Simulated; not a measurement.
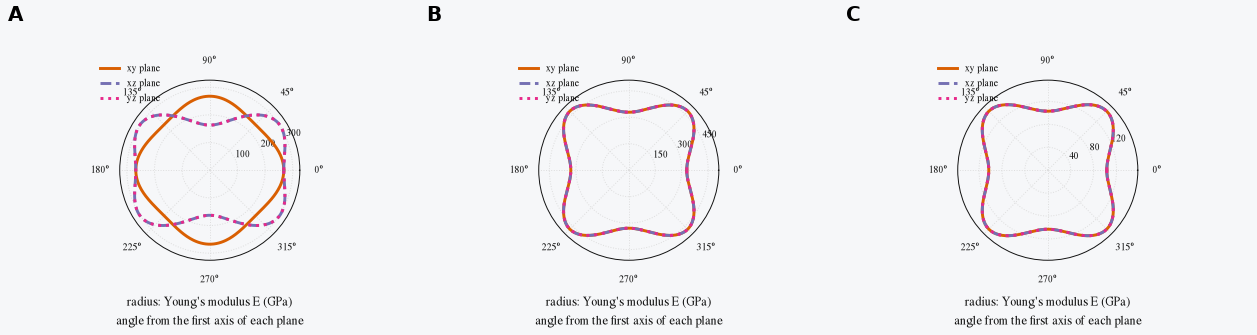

Each panel shows the Young's modulus as a function of direction in the xy, xz and yz planes for one of these solids: GaP, F-43m (No. 216), 19.6 Å³/atom, ions relaxed; Hf₃Si₂, P4/mbm (No. 127), 17.1 Å³/atom, ions relaxed; SiC, F-43m (No. 216), 10.1 Å³/atom, ions relaxed.

Method: elastic stress-strain coefficients at zero temperature from small strains of the given cell, Voigt order xx yy zz yz xz xy, Cartesian axes of the cell vectors; plane waves with PAW datasets, Γ-centred k mesh. Level: LDA, no spin polarisation.

Match the panels to the solids.

Answer. A is Hf₃Si₂ (E along x, y, z: 268, 268, 163 GPa); B is SiC (E along x, y, z: 329, 329, 329 GPa); C is GaP (E along x, y, z: 103, 103, 103 GPa).

For GaP, limits of the calculation: coarse k mesh.

For Hf₃Si₂, limits of the calculation: metal sensitive to the k mesh.

For SiC, limits of the calculation: coarse k mesh.

Timing: 3 timed runs behind this (LDA elastic-constant; inputs of 2 to 10 atoms) took 6.8 s to 14 min of wall time each, on 4 threads of virtual AMD Turin (Zen 5). The hosts were shared, and the program was a development build.
